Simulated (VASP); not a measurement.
## ZrO$_{2}$: dielectric calculation (part 1 of 2)

System: ZrO$_{2}$ (P2₁/c, 12 atoms in the cell).
Method: Kohn-Sham DFT of a periodic cell, PBE, VASP PAW PBE potentials, recommended, no spin polarisation (VASP 6.6.1).

The structure derives from an entry of the Crystallography Open Database. It belongs to a series of runs on one base structure; here: grid = ENCUT=340 k=2x2x2 EDIFF=1e-08 PREC=Accurate LREAL=False SIGMA=0.01.

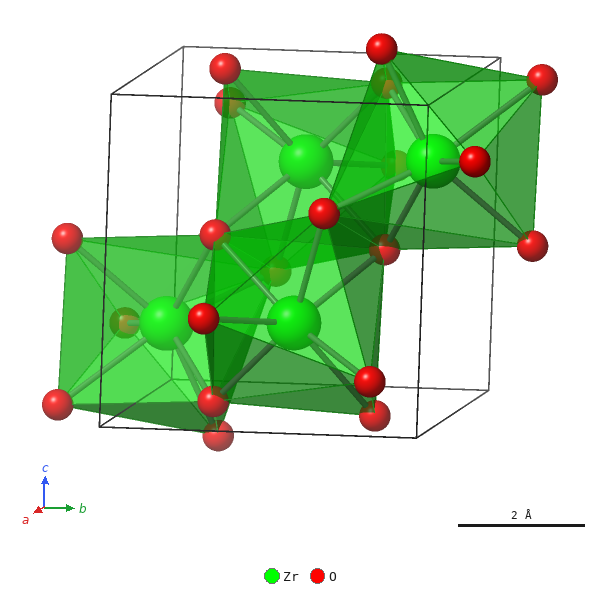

The input geometry (polyhedral view of the cell of the calculation, seen slightly off an axis; polyhedra are completed across the faces of the cell).

INCAR:
```
SYSTEM = ZrO2
PREC     = Accurate       ! precision mode
ENCUT    = 340            ! plane-wave cutoff, eV
EDIFF    = 1E-8           ! SCF threshold, eV
ISMEAR   = 0              ! smearing method
SIGMA    = 0.01           ! smearing width, eV
LREAL    = .False.        ! projectors in reciprocal space
LASPH    = .True.         ! aspherical terms in the spheres
NELM     = 100            ! most SCF steps
ALGO     = Normal         ! electronic algorithm
ISIF     = 2              ! what is computed and relaxed
LWAVE    = .False.        ! write WAVECAR
LCHARG   = .False.        ! write CHGCAR
GGA      = PE             ! functional
LEPSILON = .True.         ! dielectric tensor by DFPT
```

KPOINTS:
```
Automatic mesh
0
Gamma
  2 2 2
  0 0 0
```

POSCAR:
```
ZrO2
1.0
    5.1487000000      0.0000000000      0.0000000000
    0.0000000000      5.2023000000      0.0000000000
   -0.8477618041      0.0000000000      5.2551587544
Zr O
4 8
Direct
    0.2762000000      0.4603000000      0.7090000000
    0.7238000000      0.9603000000      0.7910000000
    0.7238000000      0.5397000000      0.2910000000
    0.2762000000      0.0397000000      0.2090000000
    0.0694000000      0.1685000000      0.8463000000
    0.9306000000      0.6685000000      0.6537000000
    0.9306000000      0.8315000000      0.1537000000
    0.0694000000      0.3315000000      0.3463000000
    0.4490000000      0.7441000000      0.9792000000
    0.5510000000      0.2441000000      0.5208000000
    0.5510000000      0.2559000000      0.0208000000
    0.4490000000      0.7559000000      0.4792000000
```

Launched with:
```bash
cat potpaw_PBE.64/Zr_sv/POTCAR potpaw_PBE.64/O/POTCAR > POTCAR
mpirun -np 1 vasp_std > vasp.out
```

OSZICAR:
```
N       E                     dE             d eps       ncg     rms          rms(c)
DAV:   1     0.748482977970E+03    0.74848E+03   -0.43393E+04   912   0.125E+03
DAV:   2    -0.729145423447E+02   -0.82140E+03   -0.79529E+03  1112   0.404E+02
DAV:   3    -0.133507368667E+03   -0.60593E+02   -0.60336E+02  1240   0.102E+02
DAV:   4    -0.137755288481E+03   -0.42479E+01   -0.42450E+01  1400   0.219E+01
DAV:   5    -0.137941013637E+03   -0.18573E+00   -0.18571E+00  1199   0.365E+00    0.520E+01
DAV:   6    -0.115397595462E+03    0.22543E+02   -0.11690E+02  1130   0.485E+01    0.225E+01
DAV:   7    -0.115560494867E+03   -0.16290E+00   -0.83814E+00  1288   0.112E+01    0.121E+01
DAV:   8    -0.115509397273E+03    0.51098E-01   -0.80234E-01  1095   0.443E+00    0.130E+00
DAV:   9    -0.115499641989E+03    0.97553E-02   -0.19850E-01  1168   0.168E+00    0.685E-01
DAV:  10    -0.115500375497E+03   -0.73351E-03   -0.29524E-02  1127   0.904E-01    0.259E-01
[... 192 further cycles ...]
RMM:  10    -0.167497033204E+01   -0.51030E-04   -0.70831E-04  2294   0.268E-02    0.296E-03
RMM:  11    -0.167494409787E+01    0.26234E-04   -0.36107E-04  2437   0.165E-02    0.254E-03
RMM:  12    -0.167502924112E+01   -0.85143E-04   -0.26136E-04  2351   0.105E-02    0.903E-04
RMM:  13    -0.167502437740E+01    0.48637E-05   -0.16741E-04  2346   0.724E-03    0.117E-03
RMM:  14    -0.167504129518E+01   -0.16918E-04   -0.89254E-05  2367   0.525E-03    0.921E-04
RMM:  15    -0.167502810592E+01    0.13189E-04   -0.56734E-05  2190   0.405E-03    0.190E-03
RMM:  16    -0.167504377899E+01   -0.15673E-04   -0.50024E-05  2280   0.326E-03    0.145E-03
RMM:  17    -0.167505210585E+01   -0.83269E-05   -0.35370E-05  2408   0.257E-03    0.142E-03
RMM:  18    -0.167505857584E+01   -0.64700E-05   -0.20943E-05  2326   0.214E-03    0.134E-03
RMM:  19    -0.167506256133E+01   -0.39855E-05   -0.18453E-05  2363   0.183E-03    0.135E-03
```

Parts of OUTCAR:
```
SYSTEM = ZrO2
   PREC = Accurate
   ENCUT = 340
   EDIFF = 1E-8
   ISMEAR = 0
   LREAL = .False.
   LASPH = .True.
   NELM = 100
   ISIF = 2
   GGA = PE
   LEPSILON = .True.

 Found      8 irreducible k-points:

 Following reciprocal coordinates:
            Coordinates               Weight
  0.000000  0.000000  0.000000      1.000000
  0.500000  0.000000  0.000000      1.000000
  0.000000  0.500000  0.000000      1.000000
  0.500000  0.500000  0.000000      1.000000
  0.000000  0.000000  0.500000      1.000000
  0.500000  0.000000  0.500000      1.000000
   k-points           NKPTS =      8   k-points in BZ     NKDIM =      8   number of bands    NBANDS=     57
   number of dos      NEDOS =    301   number of ions     NIONS =     12
   total plane-waves  NPLWV =  32768
   dimension x,y,z NGX =    32 NGY =   32 NGZ =   32
   dimension x,y,z NGXF=    64 NGYF=   64 NGZF=   64
   ions per type =               4   8
   NGX,Y,Z   is equivalent  to a cutoff of  10.33, 10.23,  9.99 a.u.
   NGXF,Y,Z  is equivalent  to a cutoff of  20.66, 20.45, 19.99 a.u.
 SYSTEM =  ZrO2
   PREC   = accura    normal or accurate (medium, high low for compatibility)
   ISTART =      0    job   : 0-new  1-cont  2-samecut
   ICHARG =      2    charge: 1-file 2-atom 10-const
   ISPIN  =      1    spin polarized calculation?
   LNONCOLLINEAR =      F non collinear calculations
   LSORBIT =      F    spin-orbit coupling
   LASPH  =      T    aspherical Exc in radial PAW
   ENCUT  =  340.0 eV  24.99 Ry    5.00 a.u.   7.74  7.82  8.00*2*pi/ulx,y,z
   NELM   =    100;   NELMIN=  2; NELMDL= -5     # of ELM steps
   EDIFF  = 0.1E-07   stopping-criterion for ELM
   LREAL  =      F    real-space projection
   EDIFFG = 0.1E-06   stopping-criterion for IOM
   NSW    =      0    number of steps for IOM
   IBRION =     -1    ionic relax: 0-MD 1-quasi-New 2-CG
   NFREE  =      0    steps in history (QN), initial steepest desc. (CG)
   ISIF   =      2    stress and relaxation
   ISYM   =      2    0-nonsym 1-usesym 2-fastsym
   POTIM  = 0.5000    time-step for ionic-motion
   TEBEG  =    0.0;   TEEND  =   0.0 temperature during run
   PSTRESS=    0.0 pullay stress
   NELECT =      96.0000    total number of electrons
   NUPDOWN=      -1.0000    fix difference up-down
   EMIN   =  10.00;   EMAX   =-10.00  energy-range for DOS
   EFERMI =   0.00;   METHOD = LEGACY
   ISMEAR =     0;   SIGMA  =   0.01  broadening in eV -4-tet -1-fermi 0-gaus
   EFERMI_NEDOS =   21; number of points for ismear=-14 and -15
   IALGO  =     38    algorithm
   IMIX   =      4    mixing-type and parameters
     AMIX     =   0.40;   BMIX     =  1.00
     AMIX_MAG =   1.60;   BMIX_MAG =  1.00
  volume/ion in A,a.u.               =      11.73        79.16
  Fermi-wavevector in a.u.,A,eV,Ry     =   1.441028  2.723147 28.253322  2.076561
  Thomas-Fermi vector in A             =   2.559706
   LORBIT       =      0    0 simple, 1 ext, 2 COOP (PROOUT), +10 PAW based schemes
   GGA     = PE    functional components
   LHFCALC =     F    Hartree Fock is set to
   AEXX    =    0.0000 exact exchange contribution
   IVDW    =     0    specifies the selected vdW correction
   LEPSILON=     T    determine dielectric tensor
   LRPA    =     F    only Hartree local field effects (RPA)
 non-spin polarized calculation
 Gauss-broadening in eV      SIGMA  =   0.01
  energy-cutoff  :      340.00
  volume of cell :      140.76
 maximum number of plane-waves:      2016
 NGX is ok and might be reduce to    32
   NGX = 15   NGY = 15   NGZ = 15

--------------------------------------- Ionic step        1  -------------------------------------------

 number of electron      96.0000007 magnetization

 E-fermi :   5.9601     XC(G=0): -11.3380     alpha+bet :-14.8010

 val. band max:        5.8910634744   @ k =   0.0000   0.0000   0.0000
 cond. band min:       9.5774059729   @ k =   0.5000   0.0000   0.0000
 fundamental gap:      3.6863424984
 Fermi energy:         5.9601267577

 k-point     1 :       0.0000    0.0000    0.0000
  band No.  band energies     occupation
      1     -41.6325      2.00000
      2     -41.5705      2.00000
      3     -41.5623      2.00000
      4     -41.5622      2.00000
      5     -20.2881      2.00000
      6     -20.2287      2.00000
      7     -20.2222      2.00000
      8     -19.8784      2.00000
      9     -19.7942      2.00000
     10     -19.7366      2.00000
     11     -19.6790      2.00000
     12     -19.6476      2.00000
     13     -19.6096      2.00000
     14     -19.5757      2.00000
     15     -19.5327      2.00000
     16     -19.4579      2.00000
     17     -11.7520      2.00000
     18     -10.7895      2.00000
     19     -10.6332      2.00000
     20     -10.5357      2.00000
     21      -9.9704      2.00000
     22      -9.8910      2.00000
     23      -9.6775      2.00000
     24      -9.5727      2.00000
     25       0.8671      2.00000
     26       0.8734      2.00000
     27       1.3093      2.00000
     28       1.4586      2.00000
     29       1.4673      2.00000
     30       1.8176      2.00000
     31       2.6571      2.00000
     32       2.8158      2.00000
     33       3.0835      2.00000
     34       3.2890      2.00000
     35       3.3388      2.00000
     36       3.4007      2.00000
     37       3.9895      2.00000
     38       4.0467      2.00000
     39       4.1047      2.00000
     40       4.1351      2.00000
     41       4.2542      2.00000
     42       4.6996      2.00000
     43       4.7880      2.00000
     44       5.0741      2.00000
     45       5.3007      2.00000
     46       5.3814      2.00000
     47       5.6722      2.00000
     48       5.8911      2.00000
     49       9.9373      0.00000
     50      10.2794      0.00000
     51      10.5602      0.00000
     52      10.8333      0.00000
     53      10.9154      0.00000
     54      11.3151      0.00000
     55      11.4084      0.00000
     56      11.7132      0.00000
     57      11.7719      0.00000

 k-point     2 :       0.5000    0.0000    0.0000
  band No.  band energies     occupation
      1     -41.6068      2.00000
      2     -41.5881      2.00000
      3     -41.5747      2.00000
      4     -41.5579      2.00000
      5     -20.1956      2.00000
      6     -20.0557      2.00000
      7     -19.9674      2.00000
      8     -19.9653      2.00000
      9     -19.9573      2.00000
     10     -19.8307      2.00000
     11     -19.7133      2.00000
     12     -19.7073      2.00000
     13     -19.6288      2.00000
     14     -19.6005      2.00000
     15     -19.5769      2.00000
     16     -19.5480      2.00000
     17     -11.1671      2.00000
     18     -10.6701      2.00000
     19     -10.5946      2.00000
     20     -10.4142      2.00000
     21     -10.2620      2.00000
     22      -9.9518      2.00000
     23      -9.8575      2.00000
     24      -9.8201      2.00000
     25       0.8646      2.00000
     26       1.3537      2.00000
     27       1.4517      2.00000
     28       1.6160      2.00000
     29       1.7062      2.00000
     30       1.8175      2.00000
     31       2.4055      2.00000
     32       2.6007      2.00000
     33       2.7743      2.00000
     34       3.0025      2.00000
     35       3.3600      2.00000
     36       3.3617      2.00000
     37       3.7593      2.00000
     38       4.1249      2.00000
     39       4.2767      2.00000
     40       4.3026      2.00000
     41       4.4394      2.00000
     42       4.6173      2.00000
     43       4.6443      2.00000
     44       5.0113      2.00000
     45       5.1880      2.00000
     46       5.3533      2.00000
     47       5.4702      2.00000
     48       5.8244      2.00000
     49       9.5774      0.00000
     50      10.4476      0.00000
     51      10.4883      0.00000
     52      10.6656      0.00000
     53      11.0871      0.00000
     54      11.1087      0.00000
     55      11.3400      0.00000
     56      11.5885      0.00000
     57      12.2561      0.00000

 k-point     3 :       0.0000    0.5000    0.0000
  band No.  band energies     occupation
      1     -41.6047      2.00000
      2     -41.6047      2.00000
      3     -41.5591      2.00000
      4     -41.5591      2.00000
      5     -20.1150      2.00000
      6     -20.1150      2.00000
      7     -19.9641      2.00000
      8     -19.9641      2.00000
      9     -19.9054      2.00000
     10     -19.9054      2.00000
     11     -19.7123      2.00000
     12     -19.7123      2.00000
     13     -19.6700      2.00000
     14     -19.6700      2.00000
     15     -19.5078      2.00000
     16     -19.5078      2.00000
     17     -10.9101      2.00000
     18     -10.9101      2.00000
     19     -10.4921      2.00000
     20     -10.4921      2.00000
     21     -10.0883      2.00000
     22     -10.0883      2.00000
     23      -9.9170      2.00000
     24      -9.9170      2.00000
     25       1.1692      2.00000
     26       1.1692      2.00000
     27       1.6916      2.00000
     28       1.6916      2.00000
     29       2.1022      2.00000
     30       2.1022      2.00000
     31       2.2758      2.00000
     32       2.2758      2.00000
     33       2.5964      2.00000
     34       2.5964      2.00000
     35       3.4189      2.00000
     36       3.4189      2.00000
     37       3.8698      2.00000
     38       3.8698      2.00000
     39       4.2740      2.00000
     40       4.2740      2.00000
     41       4.6208      2.00000
     42       4.6208      2.00000
     43       4.8527      2.00000
     44       4.8527      2.00000
     45       5.0791      2.00000
     46       5.0791      2.00000
     47       5.4564      2.00000
     48       5.4564      2.00000
     49      10.4236      0.00000
     50      10.4236      0.00000
     51      10.7998      0.00000
     52      10.7998      0.00000
     53      11.1646      0.00000
     54      11.1646      0.00000
     55      11.4163      0.00000
     56      11.4163      0.00000
     57      11.9112      0.00000

 k-point     4 :       0.5000    0.5000    0.0000
  band No.  band energies     occupation
      1     -41.5934      2.00000
      2     -41.5934      2.00000
      3     -41.5703      2.00000
      4     -41.5703      2.00000
      5     -20.1464      2.00000
      6     -20.1464      2.00000
      7     -20.0351      2.00000
      8     -20.0351      2.00000
      9     -19.8793      2.00000
     10     -19.8793      2.00000
     11     -19.6882      2.00000
     12     -19.6882      2.00000
     13     -19.5808      2.00000
     14     -19.5808      2.00000
     15     -19.5436      2.00000
     16     -19.5436      2.00000
     17     -10.8997      2.00000
     18     -10.8997      2.00000
     19     -10.5021      2.00000
     20     -10.5021      2.00000
     21     -10.1437      2.00000
     22     -10.1437      2.00000
     23      -9.8576      2.00000
     24      -9.8576      2.00000
     25       1.5642      2.00000
     26       1.5642      2.00000
     27       1.8452      2.00000
     28       1.8452      2.00000
     29       1.9798      2.00000
     30       1.9798      2.00000
     31       2.3396      2.00000
     32       2.3396      2.00000
     33       2.9885      2.00000
     34       2.9885      2.00000
     35       3.2832      2.00000
     36       3.2832      2.00000
     37       3.8377      2.00000
     38       3.8377      2.00000
     39       4.0662      2.00000
     40       4.0662      2.00000
     41       4.3435      2.00000
     42       4.3435      2.00000
     43       4.5270      2.00000
     44       4.5270      2.00000
     45       4.9661      2.00000
     46       4.9661      2.00000
     47       5.3355      2.00000
     48       5.3355      2.00000
     49      10.2014      0.00000
```
